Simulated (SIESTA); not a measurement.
## A series of single points on TiNi

System: TiNi (P4/mmm, 2 atoms in the cell).
Method: Kohn-Sham DFT of a periodic cell, PBEsol, PseudoDojo 0.4 standard, converted to PSML, spin-polarised (SIESTA 5.4.2).

The 7 runs differ only in the geometry, by an even scaling of the cell at fixed fractional positions. The structure derives from a Materials Project entry.

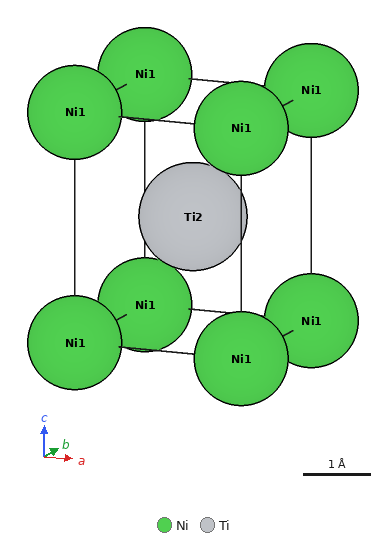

Figure 1. The structure of run 4 (spheres-only view of the cell of the calculation, seen slightly off an axis; atoms are numbered from 1 in the order of the input). An atom can appear more than once, as a periodic image.

### Input of run 4
```
SystemName                      TiNi
SystemLabel                     TiNi
NumberOfSpecies                 2
NumberOfAtoms                   2
%block ChemicalSpeciesLabel
  1  28 Ni
  2  22 Ti
%endblock ChemicalSpeciesLabel

LatticeConstant                 1.0 Ang
%block LatticeVectors
     2.7358030000     0.0000000000     0.0000000000
     0.0000000000     2.7358030000     0.0000000000
     0.0000000000     0.0000000000     3.5814100000
%endblock LatticeVectors
AtomicCoordinatesFormat         Fractional
%block AtomicCoordinatesAndAtomicSpecies
     0.0000000000     0.0000000000     0.0000000000  1  Ni
     0.5000000000     0.5000000000     0.5000000000  2  Ti
%endblock AtomicCoordinatesAndAtomicSpecies

%block kgrid.MonkhorstPack
   10   0   0  0.0
    0  10   0  0.0
    0   0   8  0.0
%endblock kgrid.MonkhorstPack
XC.Functional                   GGA
XC.Authors                      PBEsol
PAO.BasisSize                   DZP
PAO.EnergyShift                 0.003 Ry
Mesh.Cutoff                     800 Ry
Spin                            polarized
%block DM.InitSpin
    1   1.000
    2   1.000
%endblock DM.InitSpin
OccupationFunction              FD
ElectronicTemperature           0.05 eV
MaxSCFIterations                200
SCF.MustConverge                false
SCF.Mixer.Method                Pulay
SCF.Mixer.Weight                0.1
SCF.Mixer.History               10
SCF.DM.Tolerance                5.0e-05
SCF.H.Tolerance                 1.0e-03 eV
WriteForces                     true
Charge.Mulliken                 end
Charge.Hirshfeld                end
Charge.Voronoi                  end
SaveRho                         true
SaveElectrostaticPotential      true
%block PAO.Basis
  Ni 5
  n=3 0 2
    2.437 0.000
  n=4 0 2
    7.067 0.000
  n=3 1 2
    2.721 0.000
  n=4 1 1
    7.067
  n=3 2 2
    4.466 0.000
  Ti 5
  n=3 0 2
    3.151 0.000
  n=4 0 2
    8.703 0.000
  n=3 1 2
    3.568 0.000
  n=4 1 1
    8.703
  n=3 2 2
    6.267 0.000
%endblock PAO.Basis
```

Command:
```bash
siesta TiNi.fdf > TiNi.out 2>&1
```

Run 5 has the same physical settings and fractional positions; its lattice vectors (Å) are:
```
   2.753921    0.000000    0.000000
   0.000000    2.753921    0.000000
   0.000000    0.000000    3.605129
```

### Results, with one run withheld

| run | volume per atom (Å³) | free energy per atom, from the lowest run given (meV) | pressure (GPa) |
| --- | --- | --- | --- |
| 1 | 12.599 | 2.15 | 3.25 |
| 2 | 12.867 | 0.00 | −0.65 |
| 3 | 13.135 | 4.24 | −4.35 |
| 4 | 13.403 | 14.27 | −7.53 |
| 5 | 13.671 | ? | ? |
| 6 | 13.939 | 48.57 | −12.80 |
| 7 | 14.207 | 72.04 | −15.21 |

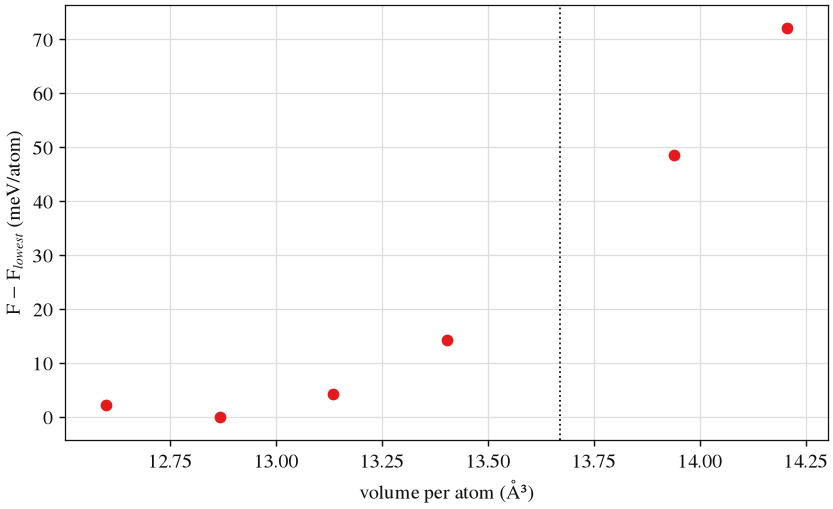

Figure 2. Free energy per atom of the runs given; the dotted line marks run 5.

Estimate the energy of run 5 from the others.

A cubic polynomial in V^(−2/3) (the Birch–Murnaghan form), fitted to the 6 runs given, misses them by at most 0.06 meV per atom. With x = V^(−2/3) − 0.17780 Å⁻², it reads F = 11.328 − 4753.5 x + 4.8969e+05 x² + 9.7398e+05 x³ (meV per atom). At run 5 it gives 29.18 meV per atom, and the run itself gives 29.21. The slope of the fit gives a pressure −dF/dV of −10.34 GPa there, and the run prints −10.29 GPa. The fit has its minimum at 12.817 Å³ per atom, where V d²F/dV² gives 187 GPa. Cell shape and fractional positions are held, so this is the stiffness under even scaling; the relaxed bulk modulus wasn't computed.

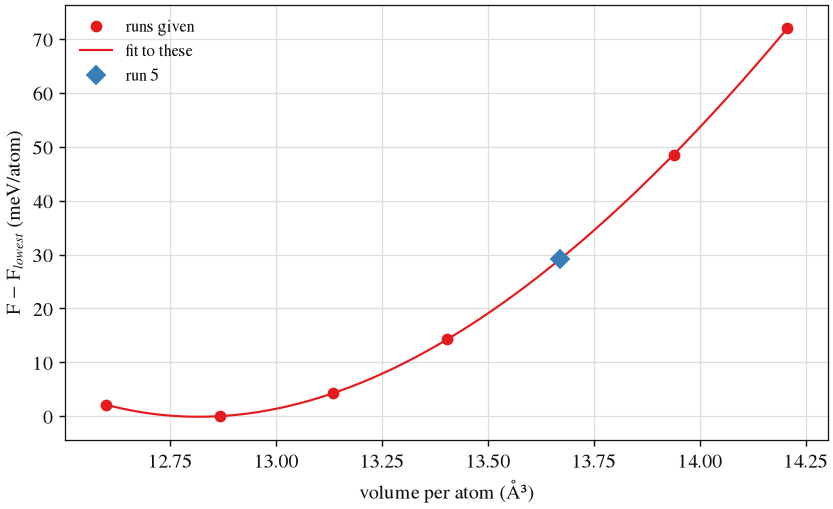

Figure 3. The fit and the withheld run.

### Some lines of the output (run 5)
```
[...]
outcell: Cell volume (Ang**3)        :     27.3416
stepf: Fermi-Dirac step function
siesta: Etot    =     -6159.466285
siesta: FreeEng =     -6159.487015
        iscf     Eharris(eV)        E_KS(eV)     FreeEng(eV)     dDmax    Ef(eV) dHmax(eV)
siesta: E_KS(eV) =            -6175.6883
siesta: E_KS - E_eggbox =     -6175.6883
siesta: Etot    =     -6175.688323
siesta: FreeEng =     -6175.709295
siesta:         Fermi =      -6.517650
siesta: Cell volume =         27.341596 Ang**3
    Orbital volume contribution        =           2.247030 eV
```

Notes: Points of doubt noted for this run: mulliken charges of long orbitals. With a small basis of atomic orbitals these values can differ much from converged plane-wave results.

Run times: 7 timed runs behind this (PBEsol single point; inputs of 2 atoms) took 3.1 to 3.7 min of wall time each (median 3.3 min), on one thread of Intel Xeon 6975P-C (Granite Rapids). The hosts were shared with other jobs.
